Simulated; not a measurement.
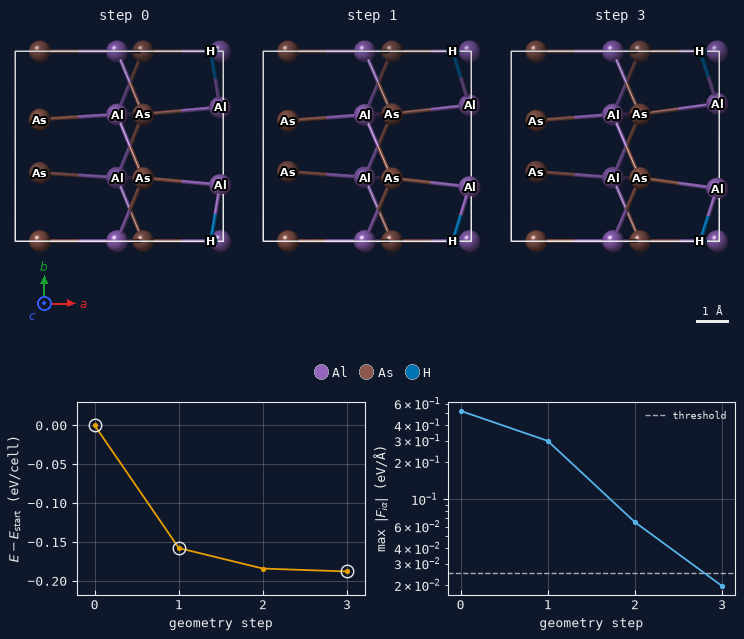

Frames of a relaxation of a defect cell of composition Al6As6H (cell charge −1), marked on the history of the run. The picture is a ball-and-stick view of the cell of the calculation, seen along the c axis.

Case: H interstitial, charge -1, atoms relaxed at the host's cell.

Computed with DFT PBE, scalar-relativistic, plane waves, PAW.

Input
```yaml
crystal:
  lattice:
    - [0.0, 0.0, -6.6411715134]
    - [0.0, 7.0003498325, 0.0]
    - [6.0624807904, -3.5001749163, 0.0]
  atoms:
    - { symbol: Al, position: [0.9855964438, 0.2953921977, 0.0] }
    - { symbol: Al, position: [0.9855964438, 0.7046078023, 0.7046078023] }
    - { symbol: Al, position: [0.9855964438, 0.0, 0.2953921977] }
    - { symbol: Al, position: [0.4896699293, 0.3334276606, 0.3334276606] }
    - { symbol: Al, position: [0.4896699293, 0.6665723394, 1.0] }
    - { symbol: Al, position: [0.4896699293, 0.0, 0.6665723394] }
    - { symbol: As, position: [0.6148533962, 0.3320886879, 0.0] }
    - { symbol: As, position: [0.6148533962, 0.6679113121, 0.6679113121] }
    - { symbol: As, position: [0.6148533962, 0.0, 0.3320886879] }
    - { symbol: As, position: [0.1178732151, 0.3592724757, 0.3592724757] }
    - { symbol: As, position: [0.1178732151, 0.6407275243, 1.0] }
    - { symbol: As, position: [0.1178732151, 0.0, 0.6407275243] }
    - { symbol: H, position: [0.9414496183, 0.0, 0.0] }
  host:
    lattice:
      - [4.0416538602, 0.0, 0.0]
      - [-2.0208269301, 3.5001749163, 0.0]
      - [0.0, 0.0, 6.6411715134]
    atoms:
      - { symbol: Al, position: [0.3333333333, 0.6666666667, 0.0006951204] }
      - { symbol: Al, position: [0.6666666667, 0.3333333333, 0.5006951204] }
      - { symbol: As, position: [0.3333333333, 0.6666666667, 0.3753048796] }
      - { symbol: As, position: [0.6666666667, 0.3333333333, 0.8753048796] }
total_charge: -1
basis:
  ecutwfc: 420
  xc_grid: 2
kpoints:
  mp_grid: { grid: [2, 3, 3], shift: [0.5, 0.0, 0.0] }
hamiltonian:
  xc: pbe
scf:
  occupations: { method: gaussian, width: 0.01 }
output:
  forces: true
  stress: false
  eigenvalues: true
  charged_corrections:
    defect_position: [0.82142857, 0.0, 0.0]
    epsilon: [[11.2462, 0.0, 0.0], [0.0, 11.2462, 0.0], [0.0, 0.0, 12.0316]]
relax:
  adjacent_minimum: "off"
  f_tol: 0.025
  max_steps: 45
```

Launched with:
```bash
dft run input.yaml --threads 4 --pin off --max-ram 10240MiB --backend cpu --events-out ev --progress --plain --runs-dir out
```

### What happens along the run?

After 3 geometry steps the energy has fallen by 0.188 eV per cell of the calculation. Largest force component: 0.52 eV/Å at the start, 0.02 eV/Å at the end. The atom that moves furthest is H13 (0.21 Å along −a). By element the largest moves are H 0.21 Å, Al 0.14 Å, As 0.04 Å. The lattice vectors keep their values. Among the contacts that change: Al1–H13 2.089 → 2.005 Å, Al1–As11 2.572 → 2.654 Å, Al1–As10 2.484 → 2.464 Å, Al1–As7 2.476 → 2.494 Å. Among the angles between lasting bonds that change: Al1–As10–Al3 92.2° → 85.5°, As11–Al2–As12 122.5° → 128.0°, As8–Al2–As10 104.0° → 99.8°. From step 0 to 1: H13 moves most (0.19 Å), energy −0.158 eV per cell of the calculation. From step 1 to 3: Al atoms move most (0.06 Å), energy −30.1 meV per cell of the calculation.

```tsv
step	E − E(0), meV/atom	largest force component, eV/Å
0	0.00	0.5247
1	-12.12	0.2987
2	-14.15	0.0651
3	-14.44	0.0197
```

Limits of the set-up: the periodic images lie only 6.6 Å apart, so the values are limited by the cell's size; the cell is charged, on a uniform background, and energies carry no finite-size correction.

The PBE relaxation behind this (13 atoms in its input) needed 18 s (wall time) on 4 threads of Intel Xeon at 2.5 GHz (Skylake/Cascade Lake), with a peak memory of 0.71 GiB. The machine was shared with other jobs. The program was a development build.
